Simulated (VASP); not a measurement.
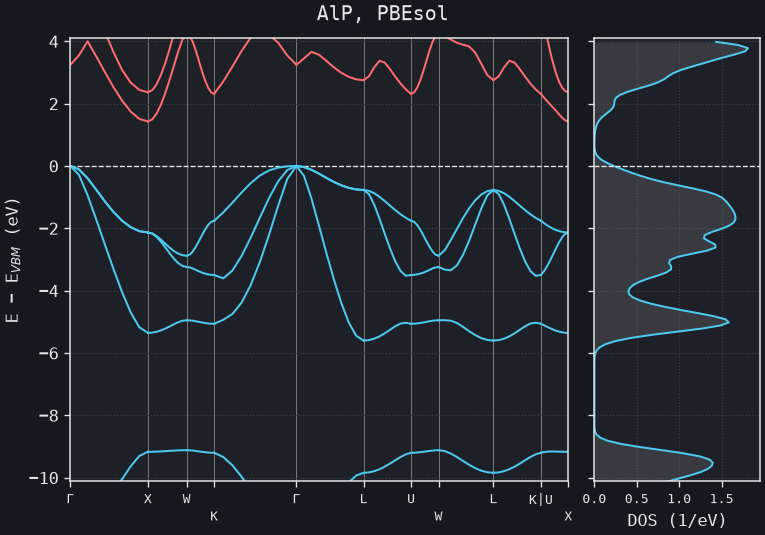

Band structure and density of states. Energies are counted from the top of the valence band. The DOS curve is built from the levels of the k mesh with Gaussians 0.55 eV wide, which also blur the band edges; ripples of that width can come from the mesh.

Question: What lattice type does the k path imply?

Answer: A face-centred cubic lattice: the path Γ–X–W–K–Γ–L–U–W–L–K|U–X runs through the special points of its Brillouin zone.

System: zincblende AlP, space group F-43m, 2 atoms in the primitive cell.

Space group F-43m (No. 216). a = 5.451 Å, b = 5.451 Å, c = 5.451 Å, α = 90.00°, β = 90.00°, γ = 90.00°
```
atom  site  symmetry       x       y       z
   P    4c      -43m  0.2500  0.2500  0.2500
  Al    4a      -43m  0.0000  0.0000  0.0000
```

Method: PBEsol, VASP PAW PBE potentials, release 64 (P, Al), no spin polarisation, no spin-orbit coupling, 8×8×8 k mesh, 520 eV cutoff (VASP).

Question: Read off the fundamental gap and say whether it is direct.

Answer: A semiconductor. The gap along this path is 1.43 eV and indirect, from the valence-band top at Γ to the conduction-band bottom at X; the smallest direct gap is 3.25 eV, at Γ.

Question: What are the direct gaps at L, X and Γ?

Answer: The direct gaps are 3.52 eV at L, 3.56 eV at X and 3.25 eV at Γ.

Question: How many bands meet at the valence-band top?

Answer: Three bands meet at the valence-band top at Γ: it is triply degenerate (spin aside).

The PAW data sets were made with another functional. LDA, GGA and most meta-GGA functionals understate gaps.

Run time: the PBEsol band structure behind this (2 atoms in its input) took 20 s of wall time on one MPI rank of Intel Xeon Platinum 8488C (Sapphire Rapids). Launch command: `mpirun -np 1 vasp_std > vasp.out`. The host was shared with other jobs.
